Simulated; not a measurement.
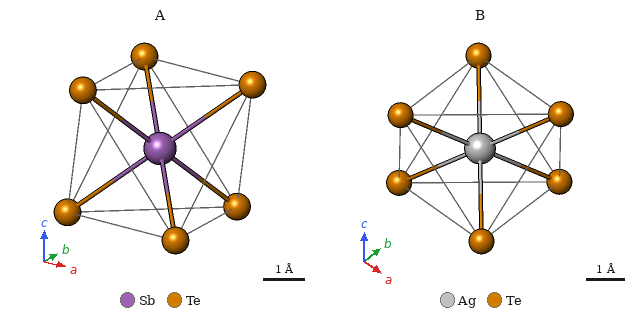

Coordination polyhedra in AgSbTe2 (R-3m). The shape measure S (0 to 100) is the computed least-squares distance from an ideal polyhedron; S = 0 means ideal. Source: coordinates from a relaxation with DFT PBEsol, scalar-relativistic, plane waves, PAW.

Which coordination does each panel show?

Answer. A. SbTe6: an essentially ideal octahedron (coordination number 6, S = 0.04; next best trigonal prism, S = 16.2); mean bond 3.07 Å.
B. AgTe6: a slightly distorted octahedron (coordination number 6, S = 0.22; next best trigonal prism, S = 16.5); mean bond 2.93 Å.

Cost: the PBEsol cell relaxation behind this (4 atoms in its input) needed 3.2 min on one thread (processor not recorded). The program was a development build.
